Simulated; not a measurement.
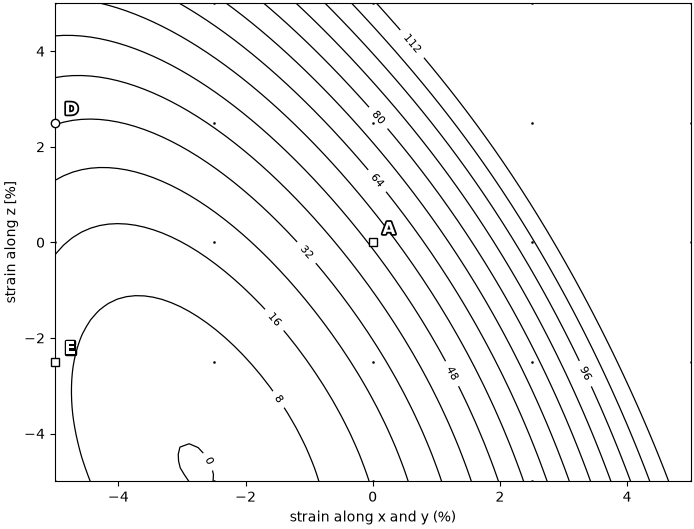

SnS (Cmcm, No. 63; 4 atoms in the cell). The cell is strained homogeneously, by one strain along x and y and another along z, with fractional coordinates fixed (x along [1 0 0], z along [0 0 1] of the conventional cell). The first coordinate is: strain along x and y; the second: strain along z. Grid: 5 × 5 points. Points are written as (first, second). Energies: meV/atom, counted from the lowest grid point. The reference cell is the one listed in the database, not relaxed at this level. The calculation used an electronic-structure code, DFT LDA, scalar-relativistic, plane waves, PAW. Settings: cutoff 420 eV, k-mesh 8×8×8, gaussian smearing 0.05 eV, no spin polarisation.

In the figure: contour lines labelled in meV/atom (none above 112), dots at the grid points, lettered points. Between grid points the surface is interpolated.

### Rank the lettered points by energy, lowest first.

E (11 meV/atom), D (32 meV/atom), A (49 meV/atom).
